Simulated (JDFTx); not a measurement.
**A series of single points on TaS₂**

System: TaS₂ (3 atoms in the cell).
Method: Kohn-Sham DFT of a periodic cell, PBE, PseudoDojo-SR-PBE-0.5-standard, no spin polarisation (JDFTx 1.7.0 (patched build)).

The 7 runs differ only in the geometry, by an even scaling of the cell at fixed fractional positions. The structure derives from an entry of the Crystallography Open Database.

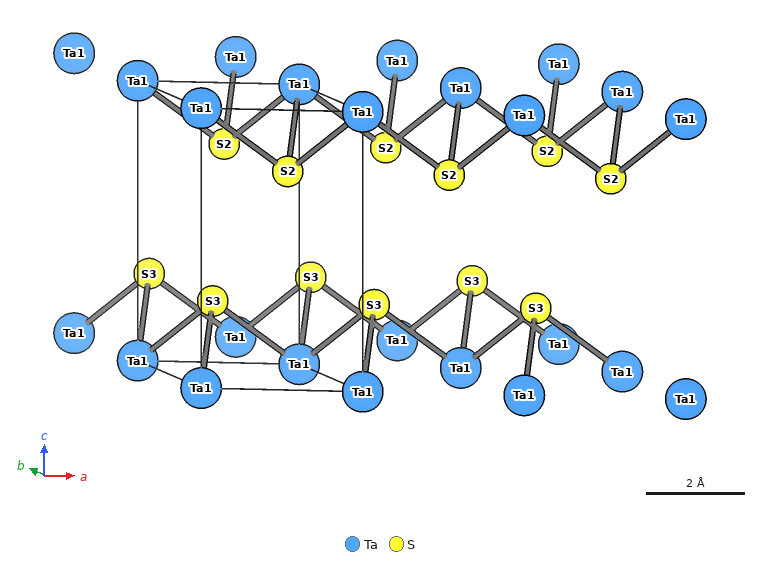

Figure 1. The structure of run 4 (ball-and-stick view of the cell of the calculation, repeated 3 × 2 × 1, seen slightly off an axis; atoms are numbered from 1 in the order of the input).

## Input of run 4
```
lattice \
    6.3305825175    -3.1652912587     0.0000000000 \
    0.0000000000     5.4824452809     0.0000000000 \
    0.0000000000     0.0000000000    11.0737950903
coords-type Lattice
ion Ta     0.0000000000     0.0000000000     0.0000000000 1
ion S      0.6666666667     0.3333333333     0.7500000000 1
ion S      0.3333333333     0.6666666667     0.2500000000 1

ion-species pseudo/Ta.upf
ion-species pseudo/S.upf
elec-cutoff 29
elec-ex-corr gga-PBE
kpoint-folding 9 9 5
elec-smearing Fermi 0.0018374661
elec-n-bands 19
electronic-SCF nIterations 100 energyDiffThreshold 1e-08
electronic-minimize nIterations 30 energyDiffThreshold 1e-7
forces-output-coords Cartesian

dump-name run.$VAR
dump End Ecomponents EigStats BandEigs Kpoints Forces Stress
```

Command:
```bash
jdftx -c 1 -i TaS2.in -o TaS2.out
```

Run 6 differs from it as follows:
```diff
-    6.3305825175    -3.1652912587     0.0000000000 \
-    0.0000000000     5.4824452809     0.0000000000 \
-    0.0000000000     0.0000000000    11.0737950903
+    6.4138892093    -3.2069446046     0.0000000000 \
+    0.0000000000     5.5545909923     0.0000000000 \
+    0.0000000000     0.0000000000    11.2195196317
```

## Results, with one run withheld

| run | volume per atom (Å³) | free energy per atom, from the lowest run given (meV) | pressure (GPa) |
| --- | --- | --- | --- |
| 1 | 17.845 | 135.46 | 20.12 |
| 2 | 18.225 | 92.67 | 16.06 |
| 3 | 18.605 | 59.02 | 12.39 |
| 4 | 18.984 | 33.67 | 9.06 |
| 5 | 19.364 | 15.84 | 6.04 |
| 6 | 19.744 | ? | ? |
| 7 | 20.123 | 0.00 | 0.81 |

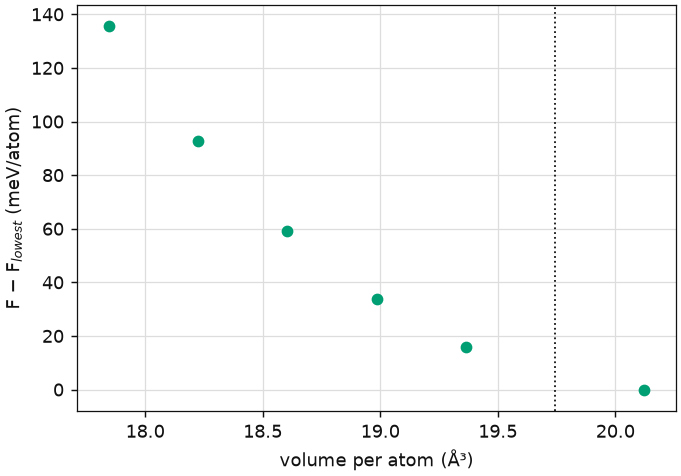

Figure 2. Free energy per atom of the runs given; the dotted line marks run 6.

Estimate the energy of run 6 from the others.

A cubic polynomial in V^(−2/3) (the Birch–Murnaghan form), fitted to the 6 runs given, misses them by at most 0.02 meV per atom. With x = V^(−2/3) − 0.14127 Å⁻², it reads F = 42.826 + 12920 x + 9.6761e+05 x² + 65619 x³ (meV per atom). At run 6 it gives 4.80 meV per atom, and the run itself gives 4.83. The slope of the fit gives a pressure −dF/dV of 3.30 GPa there, and the run prints 3.30 GPa. The fit has no minimum inside this range.

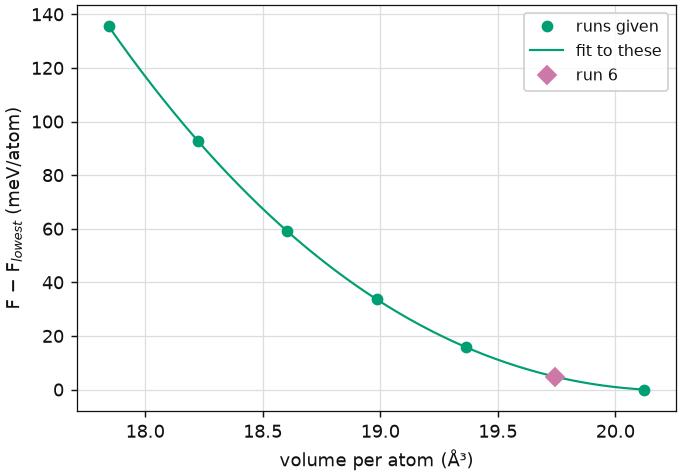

Figure 3. The fit and the withheld run.

## Some lines of the output (run 6)
```
[...]
unit cell volume = 399.713
     Etot =      -79.6984593505545718
        F =      -79.6990247642902574
	HOMO-LUMO gap: +0.001883
	Optical gap  : +0.033195 at state 0 ( [ +0.000000 +0.000000 +0.000000 ] spin 0 )
```

Notes: Spin–orbit coupling is left out, which matters for Ta. The cell holds an odd number of electrons but the run has no spin polarisation, so it comes out as a metal.

Timing: 7 timed runs behind this (PBE equation of state; inputs of 3 atoms) needed 86 to 93 s of wall time each (median 88 s), on one thread of Arm Neoverse V2. The hosts were shared with other jobs.
